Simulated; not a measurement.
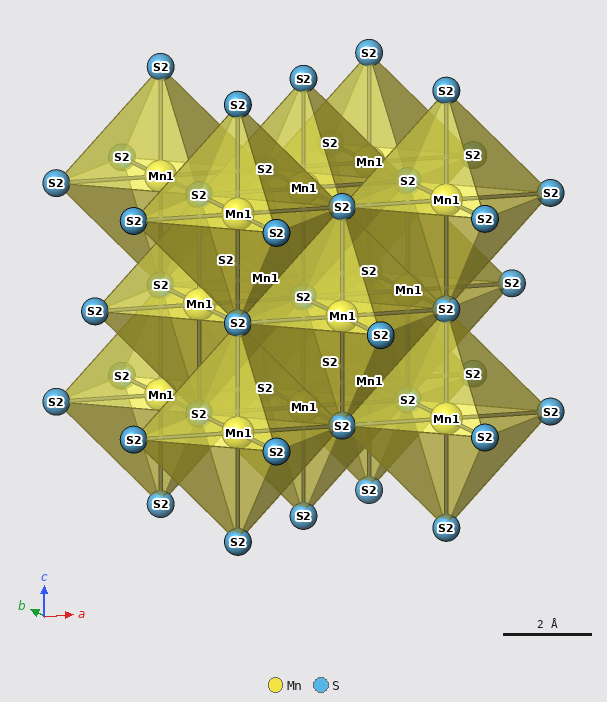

The structure as given in the input (polyhedral view of the cell 4 times as large as that of the calculation, set on its symmetry axes, seen slightly off an axis; polyhedra are completed across the faces of the cell; atoms are numbered from 1 in the order of the input).

**MnS: a changed input and its effect**

System: MnS (Fm-3m, 2 atoms in the cell).
Method of the first run: DFT r2SCAN, scalar-relativistic, plane waves, PAW, spin-polarised.

The structure derives from an entry of the Crystallography Open Database. Text and figures count atoms from 1; the logs count them from 0 in places.

## Input, the first run
```yaml
crystal:
  lattice:
    - [0.0, 2.5425828058, 2.5425828058]
    - [2.5425828058, 0.0, 2.5425828058]
    - [2.5425828058, 2.5425828058, 0.0]
  atoms:
    - { symbol: Mn, position: [0.0, 0.0, 0.0], spin: 5.0 }
    - { symbol: S, position: [0.5, 0.5, 0.5] }
basis:
  ecutwfc: 500
  ecutrho_ratio: 4
kpoints:
  mp_grid: { grid: [12, 12, 12] }
hamiltonian:
  xc: r2scan
scf:
  occupations: { method: gaussian, width: 0.05 }
output:
  forces: true
  stress: true
  eigenvalues: true
  populations: true
magnetization:
  spin_polarized: true
```

Command:
```bash
dft run input.yaml --threads 4 --pin off --max-ram 10240MiB --backend cpu --events-out ev --progress --plain --runs-dir out
```

Hardware: 4 threads of Arm Neoverse V1, 24 GiB of memory available, shared host.

## Output, shortened to warnings, some set-up lines, iterations and results (the first run)
```
Basis set: ecut = 500 eV, 869 PW (Γ), exchange–correlation on 108×108×108 points (64 copies of the dense FFT grid, shifted against one another)
Symmetry: 48 space group operations
k-points: 72 of 1728
Initial density: superposition of atomic densities (chi_scale 0.1, normalization cell, long waves kept (reshape's long-wave potential 0.00 eV rms))
[...]
SCF iter   1: F=—  HF=-4811.497324 eV  |F-HF|=—  |Δ(HF+E_count)|=         —  Δρ=4.78e-2 (↑4.78e-2 ↓3.33e-2)  dr2=1.55e0  dr2_τ=6.33e-3  dr2_m=3.23e-2  M=4.910 μB ∫|m|=4.910 …
SCF iter   2: F=—  HF=-4811.614375 eV  |F-HF|=—  |Δ(HF+E_count)|=   1.17e-1  Δρ=2.73e-2 (↑1.94e-2 ↓2.73e-2)  dr2=5.89e-1  dr2_τ=1.15e-2  dr2_m=6.39e-3  M=4.909 μB ∫|m|=4.909 …
SCF iter   3: F=—  HF=-4811.773588 eV  |F-HF|=—  |Δ(HF+E_count)|=   1.59e-1  Δρ=8.25e-3 (↑7.71e-3 ↓8.25e-3)  dr2=6.18e-2  dr2_τ=7.78e-4  dr2_m=2.25e-3  M=4.894 μB ∫|m|=4.894 …
SCF iter   4: F=—  HF=-4811.776575 eV  |F-HF|=—  |Δ(HF+E_count)|=         —  Δρ=5.32e-3 (↑5.19e-3 ↓5.32e-3)  dr2=2.57e-2  dr2_τ=3.96e-4  dr2_m=5.56e-4  M=4.858 μB ∫|m|=4.858 …
SCF iter   5: F=—  HF=-4811.782156 eV  |F-HF|=—  |Δ(HF+E_count)|=   5.58e-3  Δρ=4.00e-3 (↑3.92e-3 ↓4.00e-3)  dr2=1.74e-2  dr2_τ=1.80e-4  dr2_m=1.66e-5  M=4.860 μB ∫|m|=4.860 …
[... 7 lines ...]
SCF iter  13: F=—  HF=-4811.801940 eV  |F-HF|=—  |Δ(HF+E_count)|=   6.10e-6  Δρ=2.66e-5 (↑2.21e-5 ↓2.66e-5)  dr2=4.21e-7  dr2_τ=1.13e-8  dr2_m=1.17e-8  M=4.879 μB ∫|m|=4.879 …
SCF iter  14: F=—  HF=-4811.801943 eV  |F-HF|=—  |Δ(HF+E_count)|=   2.27e-6  Δρ=5.64e-6 (↑5.64e-6 ↓4.87e-6)  dr2=1.02e-8  dr2_τ=8.18e-10  dr2_m=1.81e-9  M=4.878 μB ∫|m|=4.878 …
SCF iter  15: F=—  HF=-4811.801943 eV  |F-HF|=—  |Δ(HF+E_count)|=   7.10e-8  Δρ=3.25e-6 (↑3.25e-6 ↓2.77e-6)  dr2=3.96e-9  dr2_τ=1.22e-10  dr2_m=4.25e-10  M=4.878 μB …
SCF iter  16: F=-4811.801943 eV  HF=-4811.801943 eV  |F-HF|=3.71e-9  |Δ(HF+E_count)|=   2.22e-7  Δρ=3.62e-6 (↑3.62e-6 ↓3.40e-6)  dr2=9.38e-9  dr2_τ=1.69e-10  dr2_m=1.89e-9  …
SCF 1 converged in 16 iterations: F = -4811.801943 eV  dr2 = 9.38e-9
this state was not tested for a lower state beside it, because the mixer in use, unlike msr1, does not test its closes by its own steps (another_mixer; see scf.mixing.algorithm and scf.lower_state_search)
SCF converged after 16 iterations
Magnetization: 4.8785 μB (12.9392 up, 8.0608 down)
Absolute magnetization: 4.8785 μB (∫|ρ↑−ρ↓|, with the PAW one-centre terms)
Spin contamination: 0.0235 ħ² per cell (⟨S²⟩ above its minimum at these occupations)
Per-site moments (μB) at R_I (Å): [(4.338076971606776, 1.0488154073925), (0.18196850185075208, 1.0488154073925)]
Free energy (F): -4811.801943 eV
Harris-Foulkes:  -4811.801943 eV  (|F-HF|=3.71e-9)
Internal energy: -4811.801314 eV  (E = F + TS)
E sigma→0 (E₀):  -4811.801628 eV
Entropy (-TS):   -0.000629 eV (-0.315 meV/atom)
Fermi energy:    11.548474 eV
--- Per-component energies (eV) ---
  E_band       = -298.171859
  E_kinetic    = 408.384474
  E_local      = -2387.165167  (includes V_loc(G=0)·N_el)
  E_nonlocal   = 283.839119
  E_hartree    = 983.787546
  E_xc         = -200.007080
  E_vxc        = -253.293534  (∫ρ·V_xc dr)
  E_paw        = -1928.252672  (= ΣΔE_a)
  E_vpaw       = -332.574824  (= ΣTr[D̂ρ^β])
  E_aug_tail   = -0.000003  (compensation charges beyond the density's cutoff)
  E_vtau       = 15.062904  (kinetic-family band-sum trace: ∫τ·v_τ [+ j·A + Jᵃ·Aᵃ] dr)
  E_ewald      = -1971.994721
  E_core_change = -0.392810  (= ΣΔE_core)
  E_smearing   = -0.000629  (= −TS)
  E_closure    = 0.000000  (closes the sum)
  Σ components = -4811.801943   (vs F -4811.801943, Δ=0.00e0)
--- Forces (eV/Å), atoms counted from 1 ---
  atom   1  Mn    -0.00000000    -0.00000000     0.00000000
  atom   2  S      0.00000000    -0.00000000     0.00000000
  max |Σ_I F_I| component: 5.98e-30 eV/Å
--- Stress (GPa, compression-positive) ---
        6.281706      -0.000000      -0.000000
        0.000000       6.281706      -0.000000
        0.000000       0.000000       6.281706
  P = ⅓ Tr σ = 6.2817 GPa (62.817 kbar)
--- Löwdin populations: 2 sites ---
  site symbol       q [e]    m [muB]
     0     Mn     13.9088     4.5787
     1      S      6.9480     0.2625
  spilling = 0.006819 (of n_electrons = 21.000000)
```

The input of the second run differs as follows (lines with − go, lines with + come):
```diff
-    - [0.0, 2.5425828058, 2.5425828058]
-    - [2.5425828058, 0.0, 2.5425828058]
-    - [2.5425828058, 2.5425828058, 0.0]
+    - [0.0, 2.5775913615, 2.5775913615]
+    - [2.5775913615, 0.0, 2.5775913615]
+    - [2.5775913615, 2.5775913615, 0.0]
-    - { symbol: Mn, position: [0.0, 0.0, 0.0], spin: 5.0 }
+    - { symbol: Mn, position: [0.0, 0.0, 0.0], spin: 4.77 }
```

How does the second run compare with the first run?

With the same functional and potentials, the second run lies 19.4 meV per atom lower. The net moment of the cell goes from 4.88 to 4.95 μB. The pressure goes from 6.28 to 2.96 GPa. The volume per atom goes from 16.44 to 17.13 Å³. The SCF takes 17 iterations against 16. The plane waves at Γ go from 869 to 893.

## Output, shortened to warnings, some set-up lines, iterations and results (the second run)
```
Basis set: ecut = 500 eV, 893 PW (Γ), exchange–correlation on 108×108×108 points (64 copies of the dense FFT grid, shifted against one another)
Symmetry: 48 space group operations
k-points: 72 of 1728
Initial density: superposition of atomic densities (chi_scale 0.1, normalization cell, long waves kept (reshape's long-wave potential 0.00 eV rms))
[...]
SCF iter   1: F=—  HF=-4811.644435 eV  |F-HF|=—  |Δ(HF+E_count)|=         —  Δρ=5.91e-2 (↑5.91e-2 ↓2.26e-2)  dr2=1.63e0  dr2_τ=5.15e-3  dr2_m=1.32e-1  M=4.903 μB ∫|m|=4.903 …
SCF iter   2: F=—  HF=-4811.673151 eV  |F-HF|=—  |Δ(HF+E_count)|=   2.87e-2  Δρ=2.58e-2 (↑1.99e-2 ↓2.58e-2)  dr2=5.93e-1  dr2_τ=1.14e-2  dr2_m=4.06e-3  M=4.929 μB ∫|m|=4.929 …
SCF iter   3: F=—  HF=-4811.813340 eV  |F-HF|=—  |Δ(HF+E_count)|=   1.40e-1  Δρ=9.80e-3 (↑8.19e-3 ↓9.80e-3)  dr2=9.93e-2  dr2_τ=1.16e-3  dr2_m=1.37e-3  M=4.945 μB ∫|m|=4.945 …
SCF iter   4: F=—  HF=-4811.814601 eV  |F-HF|=—  |Δ(HF+E_count)|=         —  Δρ=5.20e-3 (↑5.13e-3 ↓5.20e-3)  dr2=2.52e-2  dr2_τ=4.45e-4  dr2_m=4.59e-4  M=4.920 μB ∫|m|=4.920 …
SCF iter   5: F=—  HF=-4811.820800 eV  |F-HF|=—  |Δ(HF+E_count)|=   6.20e-3  Δρ=3.97e-3 (↑3.89e-3 ↓3.97e-3)  dr2=1.72e-2  dr2_τ=2.01e-4  dr2_m=4.76e-5  M=4.923 μB ∫|m|=4.923 …
[... 8 lines ...]
SCF iter  14: F=—  HF=-4811.840654 eV  |F-HF|=—  |Δ(HF+E_count)|=   3.62e-6  Δρ=1.56e-5 (↑6.20e-6 ↓1.56e-5)  dr2=2.38e-7  dr2_τ=1.58e-9  dr2_m=1.05e-8  M=4.947 μB ∫|m|=4.947 …
SCF iter  15: F=—  HF=-4811.840654 eV  |F-HF|=—  |Δ(HF+E_count)|=   1.10e-7  Δρ=4.28e-6 (↑4.28e-6 ↓2.88e-6)  dr2=5.91e-9  dr2_τ=1.75e-10  dr2_m=7.99e-10  M=4.947 μB …
SCF iter  16: F=—  HF=-4811.840655 eV  |F-HF|=—  |Δ(HF+E_count)|=   1.91e-7  Δρ=4.12e-6 (↑4.12e-6 ↓2.86e-6)  dr2=5.54e-9  dr2_τ=1.05e-10  dr2_m=1.71e-9  M=4.947 μB ∫|m|=4.947 …
SCF iter  17: F=-4811.840655 eV  HF=-4811.840655 eV  |F-HF|=4.36e-10  |Δ(HF+E_count)|=   1.74e-7  Δρ=1.95e-6 (↑1.95e-6 ↓7.38e-7)  dr2=9.61e-10  dr2_τ=1.47e-11  dr2_m=2.84e-10 …
SCF 1 converged in 17 iterations: F = -4811.840655 eV  dr2 = 9.61e-10
this state was not tested for a lower state beside it, because the mixer in use, unlike msr1, does not test its closes by its own steps (another_mixer; see scf.mixing.algorithm and scf.lower_state_search)
SCF converged after 17 iterations
Magnetization: 4.9472 μB (12.9736 up, 8.0264 down)
Absolute magnetization: 4.9472 μB (∫|ρ↑−ρ↓|, with the PAW one-centre terms)
Spin contamination: 0.0164 ħ² per cell (⟨S²⟩ above its minimum at these occupations)
Per-site moments (μB) at R_I (Å): [(4.407779611279838, 1.06325643661875), (0.18599439866281545, 1.06325643661875)]
Free energy (F): -4811.840655 eV
Harris-Foulkes:  -4811.840655 eV  (|F-HF|=4.36e-10)
Internal energy: -4811.839925 eV  (E = F + TS)
E sigma→0 (E₀):  -4811.840290 eV
Entropy (-TS):   -0.000729 eV (-0.365 meV/atom)
Fermi energy:    10.840858 eV
--- Per-component energies (eV) ---
  E_band       = -310.302726
  E_kinetic    = 407.036919
  E_local      = -2427.916098  (includes V_loc(G=0)·N_el)
  E_nonlocal   = 284.161850
  E_hartree    = 998.457626
  E_xc         = -199.435397
  E_vxc        = -252.492220  (∫ρ·V_xc dr)
  E_paw        = -1928.540702  (= ΣΔE_a)
  E_vpaw       = -333.062846  (= ΣTr[D̂ρ^β])
  E_aug_tail   = -0.000003  (compensation charges beyond the density's cutoff)
  E_vtau       = 15.055865  (kinetic-family band-sum trace: ∫τ·v_τ [+ j·A + Jᵃ·Aᵃ] dr)
  E_ewald      = -1945.211310
  E_core_change = -0.392810  (= ΣΔE_core)
  E_smearing   = -0.000729  (= −TS)
  E_closure    = -0.000000  (closes the sum)
  Σ components = -4811.840655   (vs F -4811.840655, Δ=0.00e0)
--- Forces (eV/Å), atoms counted from 1 ---
  atom   1  Mn    -0.00000000     0.00000000     0.00000000
  atom   2  S      0.00000000    -0.00000000    -0.00000000
  max |Σ_I F_I| component: 4.47e-30 eV/Å
--- Stress (GPa, compression-positive) ---
        2.964619       0.000000       0.000000
        0.000000       2.964619       0.000000
        0.000000       0.000000       2.964619
  P = ⅓ Tr σ = 2.9646 GPa (29.646 kbar)
--- Löwdin populations: 2 sites ---
  site symbol       q [e]    m [muB]
     0     Mn     13.8798     4.6443
     1      S      6.9836     0.2639
  spilling = 0.006504 (of n_electrons = 21.000000)
```

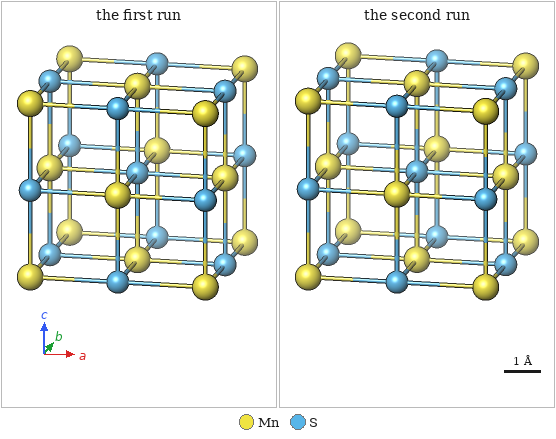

The two input geometries at one scale (ball-and-stick view of the cell 4 times as large as that of the calculation, set on its symmetry axes, seen slightly off an axis). The atoms keep their places relative to the cell (all moves are under 0.005 Å). The drawn cell changes as follows: a = b = c 5.085 → 5.155 Å (+1.4 %); the volume changes by +4.2 %. Among the contacts that change: Mn–S 2.543 → 2.578 Å.

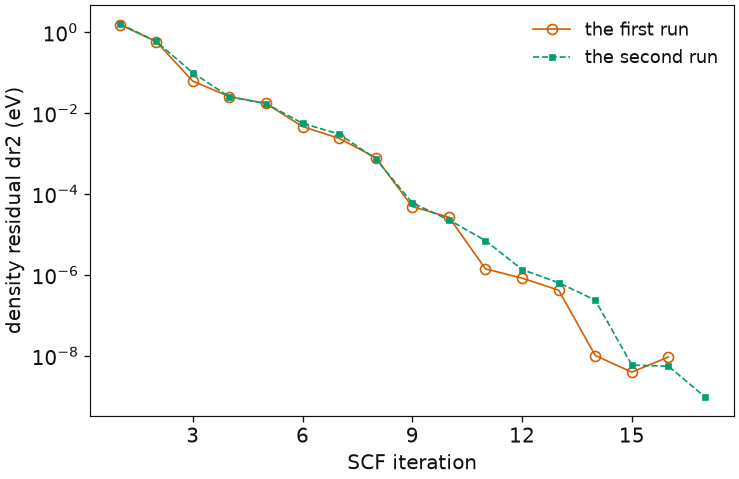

Convergence of the two runs: density residual dr2 against the SCF iteration. The first run takes 16 iterations in all, and the second run takes 17.

## The two runs side by side

| quantity | the first run | the second run |
| --- | --- | --- |
| outcome | converged | converged |
| free energy per atom (eV) | −2405.9010 | −2405.9203 |
| gap on the mesh (eV) | 0.00 | 0.00 |
| net moment of the cell (μB) | 4.88 | 4.95 |
| absolute moment of the cell (μB) | 4.88 | 4.95 |
| pressure (GPa) | 6.28 | 2.96 |
| volume per atom (Å³) | 16.44 | 17.13 |
| largest force (eV/Å) | 0.000 | 0.000 |
| SCF iterations | 16 | 17 |
| irreducible k-points | 72 | 72 |
| plane waves at Γ | 869 | 893 |
| wall time (shared host) | 5.5 s | 5.9 s |

For both runs: Warnings: no lower state was ruled out. For the first run: The cell is under a pressure of 6.3 GPa at this level, so it is not at its volume of zero pressure.
